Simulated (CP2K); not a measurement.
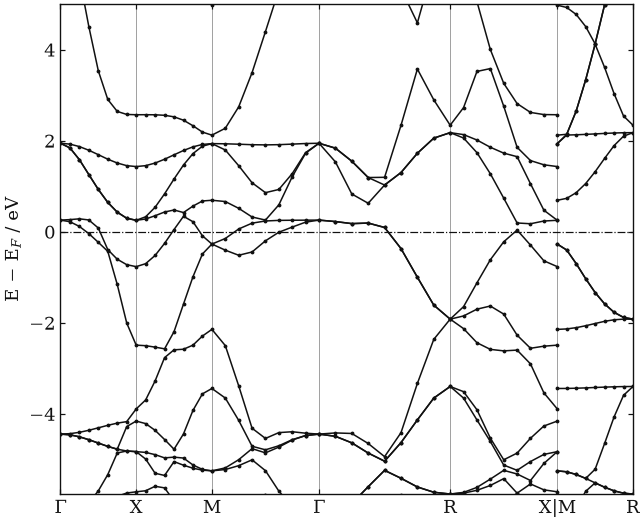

Band structure of CsCl-type TiAu, space group Pm-3m, 2 atoms in the cell (cubic a = 3.254 Å). Computed with CP2K: LDA, GTH_POTENTIALS Au GTH-PADE-q11, Ti GTH-PADE-q12; TZVP-MOLOPT-PBE-GTH basis, no spin polarisation, no spin-orbit coupling, 8×8×8 k mesh, Fermi-Dirac smearing of 0.1 eV. Energies are counted from the Fermi level.

A metal: bands cross the Fermi level along this path. At R the nearest levels lie 1.92 eV below and 2.17 eV above the Fermi level.

The basis of atomic orbitals isn't converged, which shifts gaps and empty levels. Spin-orbit coupling is left out, which matters for Au. With so many states at the Fermi level a magnetic or distorted state may lie lower. The k mesh is thin for a metal, so its Fermi level is uncertain. The cell is at −7 GPa in this functional and basis. Most measured crystals of this composition in the Crystallography Open Database have another space group (No. 51). Bands are joined in order of energy, so crossings between the computed points show as kinks or gaps.

Time and hardware: the LDA band structure behind this (2 atoms in its input) took 72 s on one thread of Arm Neoverse V2. The command was `OMP_NUM_THREADS=1 cp2k.psmp -i tiau_bands.inp -o tiau_bands.out`. The host was shared with other jobs.
